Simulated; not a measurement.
Given this structure:

```
Ca
1.0
     4.01850    0.00000    0.00000
    -2.00925    3.48012    0.00000
     0.00000    0.00000    8.68174
Ca
3
Direct
  0.00000 0.00000 0.00000
  0.66667 0.33333 0.33333
  0.33333 0.66667 0.66667
```

Interpret the file: composition, symmetry and coordination.

Answer. The element is calcium. Its lattice is rhombohedral (trigonal R), its space group R-3m (No. 166). The cell holds three atoms. Ca is surrounded by twelve Ca in a distorted cuboctahedral arrangement at 3.71 to 4.02 Å. The bonds build a three-dimensional framework.

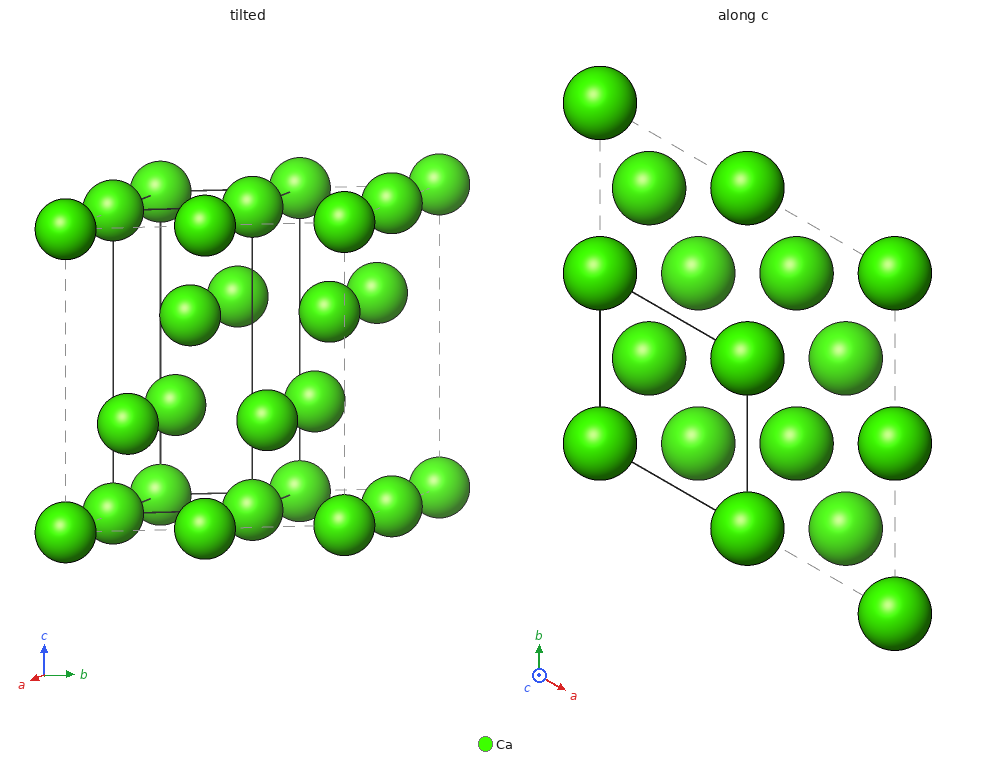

The figure gives a spheres-only picture of the atoms, viewed slightly off an axis and along the c axis. The conventional unit cell (solid box) is repeated to 2×2×1 cells. Colours: calcium green.

The cell started as a measured structure from the Crystallography Open Database. The cell was then strained or its atoms displaced on purpose. It was the input of a calculation with the program.

Run time: the PBEsol single point behind this took 7.9 s on one thread (processor not recorded). The command was `dft run input.yaml --threads 1 --pin off --max-ram 1331MiB --backend cpu --events-out ev --progress --plain --runs-dir out`. The program was a development build.
